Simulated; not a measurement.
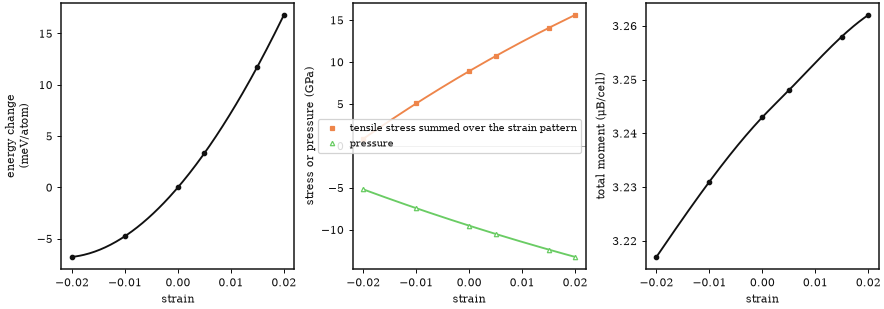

The figure shows the energy change, tensile stress summed over the strain pattern, pressure and total moment against strain for Co, space group P-3m1 (No. 164).

Structure:
```yaml
crystal:
  lattice:
    - [2.48736, 0.00000, 0.00000]
    - [-1.24368, 2.15412, 0.00000]
    - [0.00000, 0.00000, 4.06329]
  atoms:
    - { symbol: Co, position: [0.66667, 0.33333, 0.25986] }
    - { symbol: Co, position: [0.33333, 0.66667, 0.74014] }
```

Calculation: homogeneous strain of a crystal along one Voigt pattern with engineering shear, fractional coordinates fixed, by plane-wave density functional theory with PAW datasets, free energies less that of the undisturbed cell, pressure positive in compression; scalar-relativistic. Level: PBEsol, collinear spin.

```csv
setting,value
wave cutoff,420 eV
k mesh,24×24×12
occupations,Gaussian
smearing width,0.15 eV
k shift,"(0, 0, 0) (mesh steps)"
start,as given
strain pattern,"(1, 0, 0, 0, 0, 0) (xx yy zz yz xz xy with engineering shear)"
```

> Is the starting structure at a minimum along this coordinate?

No: the energy falls towards negative values, so the start isn't a stationary minimum along this path.

> What does the energy change do across the range?

It rises from −6.78 meV/atom at strain −0.020 to 16.80 meV/atom at 0.020.

> What does the tensile stress summed over the strain pattern do across the range?

It rises from 0.8 GPa at strain −0.020 to 15.6 GPa at 0.020.

> Read off the course of the pressure.

It falls from −5.193 GPa at strain −0.020 to −13.250 GPa at 0.020.

Caveats: reference crystal is not relaxed; state may not be the lowest.

Time and hardware: 6 of the runs behind this (PBEsol single point; inputs of 2 atoms) needed 51 s to 2.7 min of wall time each (median 2.6 min), on one thread of Intel Xeon at 2.7 GHz. Launch command: `dft run input.yaml --threads 1 --pin off --max-ram 2560MiB --backend cpu --events-out ev --progress --plain --runs-dir out`. The hosts were shared, so the times are rough. The program was a development build.
